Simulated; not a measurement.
The cell of MgZn$_{2}$O$_{3}$ in space group P-3m1. Origin of the cell: the input geometry of an electronic-structure calculation (not necessarily at equilibrium).

```cif
data_structure
_symmetry_space_group_name_H-M 'P-3m1'
_symmetry_Int_Tables_number 164
_cell_length_a 3.0526
_cell_length_b 3.0526
_cell_length_c 7.4520
_cell_angle_alpha 90.000
_cell_angle_beta 90.000
_cell_angle_gamma 120.000
_cell_volume 60.14
loop_
_atom_site_label
_atom_site_type_symbol
_atom_site_symmetry_multiplicity
_atom_site_Wyckoff_symbol
_atom_site_fract_x
_atom_site_fract_y
_atom_site_fract_z
_atom_site_occupancy
Mg1 Mg 1 a 0.00000 0.00000 0.00000 1
Zn1 Zn 2 d 0.33333 0.66667 0.66842 1
O1 O 2 d 0.33333 0.66667 0.16070 1
O2 O 1 b 0.00000 0.00000 0.50000 1
```

At each point the valence sum V of a Zn2+ ion is computed from the anions within 5 Å (s = exp((R0 − d)/b), R0 fitted to published crystal structures with b = 0.37 Å; R0: Zn2+–O 1.689 Å). Points too close to the other cations are excluded (2.1 Å from Mg). The other Zn2+ ions are ignored. This is an empirical screen for pathways, not an energy calculation.

**Along which directions could Zn2+ move by this screen (counting the regions that come within 0.6 Å of a Zn site)?**

From a mismatch of about 0.60 v.u. the regions form a two-dimensional network in layers parallel to (001). No third dimension opens below 1.4 v.u. These are grid estimates, good to about 0.1 v.u.

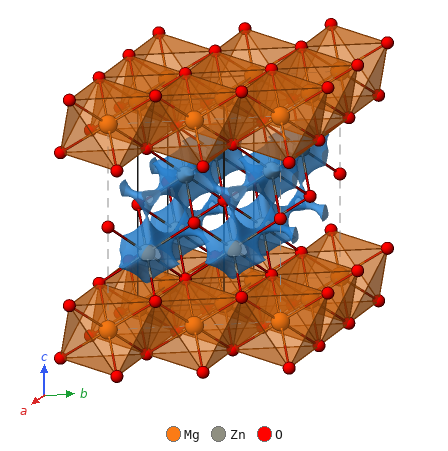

Bond-valence mismatch map for Zn2+ in MgZn2O3 (P-3m1, No. 164): the blue surface encloses the points where |V − 2| < 0.7 v.u. (2×2×1 cells, view slightly off an axis). Pale faces close the region where the drawn box cuts it. At this level they form a two-dimensional network in layers parallel to (001).

**What is the valence sum at the Zn sites themselves?**

1.68 v.u., against the formal 2.

Run time: the PBE single point behind this (18 atoms in its input) needed 2 s of wall time on 4 threads (processor not recorded). Launch command: `dft run input.yaml --threads 4 --pin off --max-ram 5120MiB --backend cpu --events-out ev --progress --plain --runs-dir out`. The program was a development build.
